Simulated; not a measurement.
## Band-structure calculation of HfO$_{2}$ (part 2 of 2)

The same run, continued: HfO$_{2}$ (P2₁/c, 12 atoms in the cell); DFT, r2SCAN+rVV10, plane waves, PAW, no spin polarisation; cutoff 500 eV, 6×6×6 k-mesh, Fermi–Dirac smearing of 0.03 eV. The structure derives from a Materials Project entry. The geometry comes from this level: r2scan-rvv10.

Geometry of the input (Å; fractional positions):
```
5.0904  0.0000  0.0138
0.0000  5.1842  0.0000
-0.8615  0.0000  5.1892
Hf 0.2767  0.4586  0.7083
Hf 0.7233  0.9586  0.7917
Hf 0.7233  0.5414  0.2917
Hf 0.2767  0.0414  0.2083
O  0.4465  0.7414  0.9805
O  0.5535  0.2414  0.5195
O  0.5535  0.2586  0.0195
O  0.4465  0.7586  0.4805
O  0.0739  0.3413  0.3374
O  0.9261  0.8413  0.1626
O  0.9261  0.6587  0.6626
O  0.0739  0.1587  0.8374
```

## The program's output, continued
```
  k-point 2: bands = ["-47.9180", "-47.9067", "-47.8985", "-47.8985", "-16.3133", "-16.2759", "-16.2444", "-16.1680", "-16.1385", "-16.0068", "-15.9558", "-15.9544", "-15.9161", "-15.8859", "-15.8711", "-15.8559", "-4.7960", "-3.9734", "-3.8111", "-3.7186", "-3.2812", "-3.1626", "-3.1616", "-2.9899", "3.7014", "3.7063", "3.7194", "3.7210", "3.7232", "3.7317", "3.7341", "3.7388", "3.7427", "3.7446", "3.7462", "3.7494", "3.7515", "3.7516", "3.7556", "3.7564", "3.7623", "3.7649", "3.7673", "3.7673", "3.7793", "3.7806", "3.7883", "3.7950", "3.8025", "3.8106", "3.8150", "3.8253", "8.6749", "9.0131", "9.2419", "9.5147", "9.8457", "9.9952", "10.0213", "10.3005", "10.4354", "11.0514", "11.2587", "11.3239", "11.5300", "11.5706", "11.8671", "12.1079", "12.3208", "12.4972", "12.5526", "12.8237", "13.1303", "13.3549", "13.4306", "13.6257", "19.0545", "19.3173", "19.6596", "19.9084", "20.5050", "20.6162", "21.1100"]
  k-point 79: bands = ["-47.9085", "-47.9085", "-47.9024", "-47.9024", "-16.3621", "-16.3621", "-16.3303", "-16.3303", "-15.9672", "-15.9672", "-15.9005", "-15.9005", "-15.8973", "-15.8973", "-15.8320", "-15.8320", "-4.3309", "-4.3309", "-4.0051", "-4.0051", "-3.0815", "-3.0815", "-3.0233", "-3.0233", "3.7125", "3.7125", "3.7223", "3.7223", "3.7297", "3.7297", "3.7325", "3.7325", "3.7482", "3.7482", "3.7483", "3.7483", "3.7537", "3.7537", "3.7567", "3.7567", "3.7626", "3.7626", "3.7633", "3.7633", "3.7750", "3.7750", "3.7870", "3.7870", "3.7966", "3.7966", "3.8130", "3.8130", "9.3053", "9.3053", "9.5449", "9.5449", "9.9099", "9.9099", "10.2987", "10.2987", "11.0057", "11.0057", "11.1065", "11.1065", "11.5849", "11.5849", "11.5909", "11.5909", "12.3231", "12.3231", "12.7182", "12.7182", "12.8104", "12.8104", "13.1892", "13.1892", "19.0955", "19.0955", "19.7670", "19.7670", "20.1081", "20.1081", "20.5771"]
```

## File rho_z.tsv
```
# z_ang	rho[e/angstrom^3]
# format = dft-planar-average/11
# lattice	5.090441789	0.000000000	0.013796196
# lattice	0.000000000	5.184213611	0.000000000
# lattice	-0.861460249	0.000000000	5.189236038
# sites	12
# site	72	0.798595469	2.377243054	3.679187291
# site	72	2.999655947	4.969349859	4.118462962
# site	72	3.430386071	2.806970558	1.523844943
# site	72	1.229325593	0.214863752	1.084569272
# site	8	1.428267911	3.843689537	5.094333828
# site	8	2.369983505	1.251582732	2.703316425
# site	8	2.800713630	1.340524074	0.108698406
# site	8	1.858998035	3.932630880	2.499715809
# site	8	0.085422908	1.769158623	1.752110718
# site	8	4.574288756	4.361265429	0.856303497
# site	8	4.143558632	3.415054988	3.450921516
# site	8	-0.345307216	0.822948182	4.346728737
0.000000	6.457525e-1
0.116895	6.374321e-1
0.233789	6.217898e-1
0.350684	6.249813e-1
0.467578	6.793343e-1
0.584473	8.061295e-1
0.701367	1.004461e0
0.818262	1.250098e0
0.935156	1.502704e0
1.052051	1.718834e0
1.168946	1.866170e0
1.285840	1.930407e0
1.402735	1.908973e0
1.519629	1.802402e0
1.636524	1.617753e0
1.753418	1.378349e0
1.870313	1.123643e0
1.987208	8.973688e-1
2.104102	7.331550e-1
2.220997	6.439912e-1
2.337891	6.189519e-1
2.454786	6.292215e-1
2.571680	6.435272e-1
2.688575	6.435272e-1
2.805469	6.292215e-1
2.922364	6.189519e-1
3.039259	6.439912e-1
3.156153	7.331550e-1
3.273048	8.973688e-1
3.389942	1.123643e0
3.506837	1.378349e0
3.623731	1.617753e0
3.740626	1.802402e0
3.857520	1.908973e0
3.974415	1.930407e0
4.091310	1.866170e0
4.208204	1.718834e0
4.325099	1.502704e0
4.441993	1.250098e0
4.558888	1.004461e0
4.675782	8.061295e-1
4.792677	6.793343e-1
4.909571	6.249813e-1
5.026466	6.217898e-1
5.143361	6.374321e-1
```

## File v_z.tsv
```
# z_ang	v_es[eV]	v_tot[eV]
# format = dft-planar-average/11
# xc	r2scan
# density_cutoff_ev	2500
# datasets	Hf=:simpson_from_first_knot:soft:shift=0	O=:simpson_from_first_knot:soft:shift=0
# lattice	5.090441789	0.000000000	0.013796196
# lattice	0.000000000	5.184213611	0.000000000
# lattice	-0.861460249	0.000000000	5.189236038
# sites	12
# site	72	0.798595469	2.377243054	3.679187291
# site	72	2.999655947	4.969349859	4.118462962
# site	72	3.430386071	2.806970558	1.523844943
# site	72	1.229325593	0.214863752	1.084569272
# site	8	1.428267911	3.843689537	5.094333828
# site	8	2.369983505	1.251582732	2.703316425
# site	8	2.800713630	1.340524074	0.108698406
# site	8	1.858998035	3.932630880	2.499715809
# site	8	0.085422908	1.769158623	1.752110718
# site	8	4.574288756	4.361265429	0.856303497
# site	8	4.143558632	3.415054988	3.450921516
# site	8	-0.345307216	0.822948182	4.346728737
0.000000	1.199853e1	6.640552e-1
0.116895	1.197747e1	6.005962e-1
0.233789	1.172525e1	2.118220e-1
0.350684	1.125165e1	-4.528226e-1
0.467578	1.071740e1	-1.141420e0
0.584473	1.010221e1	-1.897416e0
0.701367	9.317999e0	-2.922672e0
0.818262	8.464123e0	-4.105397e0
0.935156	7.652418e0	-5.275683e0
1.052051	7.065726e0	-6.210610e0
1.168946	6.623497e0	-6.918248e0
1.285840	6.377425e0	-7.296234e0
1.402735	6.462982e0	-7.164679e0
1.519629	6.832451e0	-6.590472e0
1.636524	7.329872e0	-5.778250e0
1.753418	8.039841e0	-4.706778e0
1.870313	8.894127e0	-3.505002e0
1.987208	9.727261e0	-2.377363e0
2.104102	1.042901e1	-1.493821e0
2.220997	1.098821e1	-8.010244e-1
2.337891	1.150300e1	-1.052906e-1
2.454786	1.189053e1	4.569761e-1
2.571680	1.199931e1	6.546253e-1
2.688575	1.199931e1	6.546253e-1
2.805469	1.189053e1	4.569761e-1
2.922364	1.150300e1	-1.052906e-1
3.039259	1.098821e1	-8.010244e-1
3.156153	1.042901e1	-1.493821e0
3.273048	9.727261e0	-2.377363e0
3.389942	8.894127e0	-3.505002e0
3.506837	8.039841e0	-4.706778e0
3.623731	7.329872e0	-5.778250e0
3.740626	6.832451e0	-6.590472e0
3.857520	6.462982e0	-7.164679e0
3.974415	6.377425e0	-7.296234e0
4.091310	6.623497e0	-6.918248e0
4.208204	7.065726e0	-6.210610e0
4.325099	7.652418e0	-5.275683e0
4.441993	8.464123e0	-4.105397e0
4.558888	9.317999e0	-2.922672e0
4.675782	1.010221e1	-1.897416e0
4.792677	1.071740e1	-1.141420e0
4.909571	1.125165e1	-4.528226e-1
5.026466	1.172525e1	2.118220e-1
5.143361	1.197747e1	6.005962e-1
```

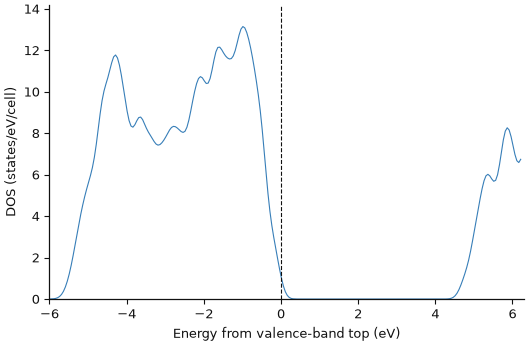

Fig. 1: Density of states (the curve is built from the levels of the k mesh with Gaussians 0.3 eV wide, which also blur the band edges), with energies from the valence-band top. There is a gap of 4.59 eV on the k-point mesh. Small ripples come from the finite k-point mesh.

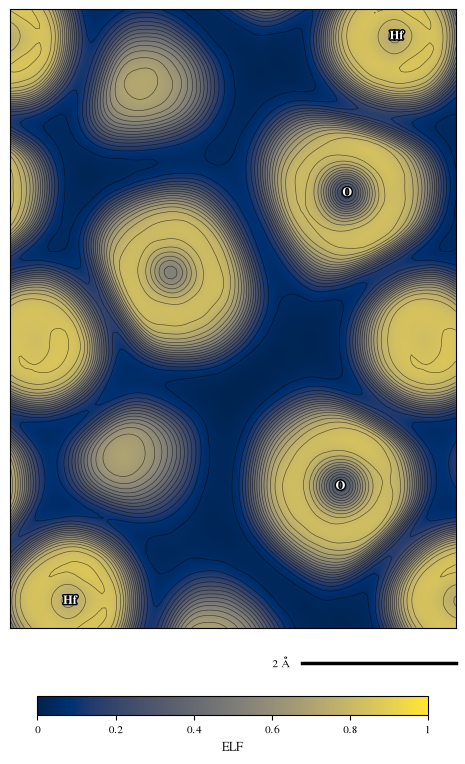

Fig. 2: ELF on the (011̄) plane of the conventional cell. The section cuts through Hf and O sites. Hf–O (2.13 Å): the ELF peaks at about 0.85 in the valence shell of O, 0.6 Å from its nucleus, and drops to about 0.15 between the two atoms. The strong features right at Hf lie inside the PAW spheres (semicore, d or f shells) and say nothing about bonding. The fields are those of the smooth PAW valence density.

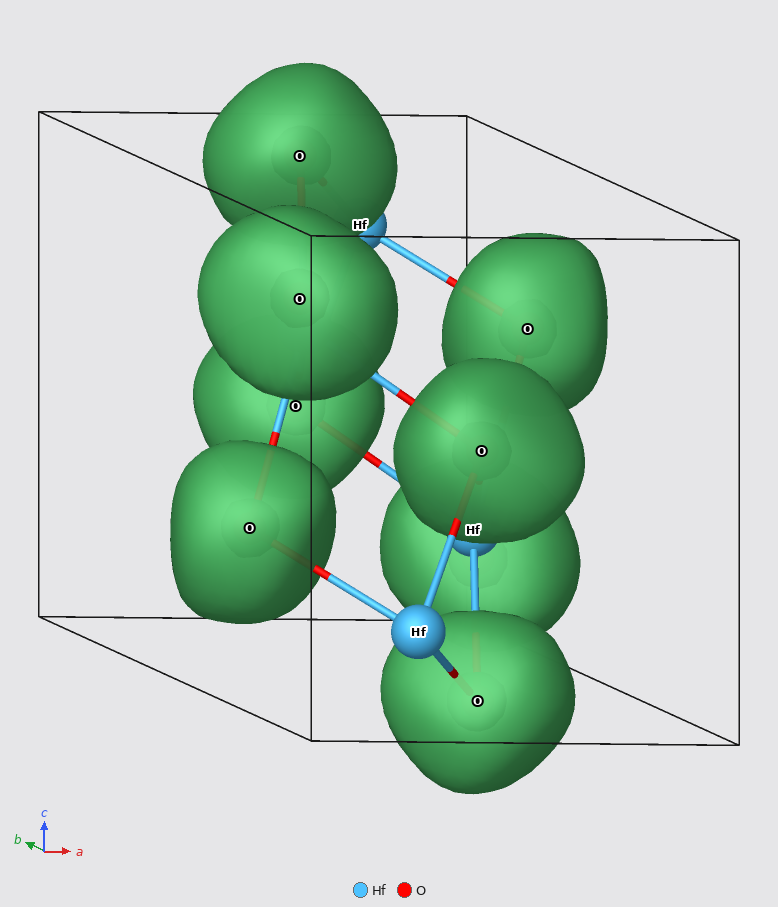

Fig. 3: Isosurface of the ELF at 0.6 (green), seen at an oblique angle. Core shells and regions of very low density are left out. Sticks mark near contacts. The outline is the cell set on symmetry axes. Values along some short contacts: Hf–O (2.04 Å): the ELF peaks at about 0.85 in the valence shell of O, 0.6 Å from its nucleus, and drops to about 0.20 between the two atoms. Hf–O (2.13 Å): the ELF peaks at about 0.85 in the valence shell of O, 0.6 Å from its nucleus, and drops to about 0.15 between the two atoms.

## Results in brief

| quantity | value |
| --- | --- |
| outcome | converged |
| space group (tolerance 0.01 Å) | P2₁/c (14) |
| electrons treated | 152 |
| free energy | −67492.5283 eV |
| Fermi energy | 16.229 eV |
| gap on the k-point mesh | 4.59 eV |
| pressure | 0.00 GPa |
| largest force (length of the vector) | 0.001 eV/Å |
| wall time | 56 s (CPU time 3.7 min) |
| peak memory | 1.5 GiB |

## Remarks

Spin–orbit coupling is left out, which matters for Hf.

Hardware: 4 threads of Arm Neoverse V1. The host was shared with other jobs. The program was a development build.
